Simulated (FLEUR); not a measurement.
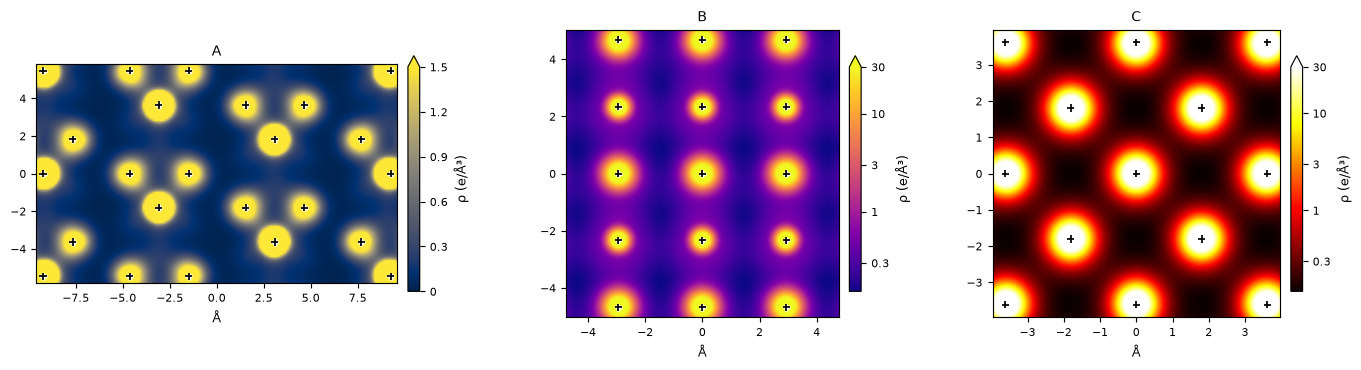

The electron density of 3 systems, each on a plane through atoms (crosses mark nuclei in the plane).

All numbers below come from FLEUR MaX-R8.1 (later development tree), Kohn-Sham DFT of a periodic cell, PBEsol, all-electron.

System 1: WS2, the (110) plane of the conventional cell. Space group R3m; not relaxed (largest force 0.6 eV/Å).

System 2: SiNi, the (010) plane of the conventional cell. Space group Pmmn; a cell that goes back to a database of computed crystals (as listed there, or changed since), not necessarily the ambient phase; spin-polarised.

System 3: Cu, the (001) plane of the conventional cell. Space group Fm-3m.

```
Cu
1.0
     3.61500    0.00000    0.00000
     0.00000    3.61500    0.00000
     0.00000    0.00000    3.61500
Cu
4
Direct
  0.00000 0.00000 0.00000
  0.50000 0.50000 0.00000
  0.50000 0.00000 0.50000
  0.00000 0.50000 0.50000
```

**Which map belongs to which system?**

Panel A is system 1, WS2: the plane holds W and S. W–S (2.39 Å): the density is about 0.65 e/Å³ at the midpoint. Panel B is system 2, SiNi: the plane holds Ni and Si. Si–Ni (2.34 Å): ρ at the midpoint is about 0.44 e/Å³. Panel C is system 3, Cu: the plane holds Cu. Cu–Cu (2.56 Å): the density is about 0.27 e/Å³ at the midpoint.

Run times: 3 timed runs behind this (PBEsol single point) took 25 s to 23 min of wall time each, on 1 to 4 threads or MPI ranks of various AMD EPYC and Intel Xeon processors. Launch command of the longest: `inpgen -f crystal.txt -profile fastHighL; mpirun -n 4 fleur_MPI -pe_per_kpt 1`. The hosts were shared with other jobs.
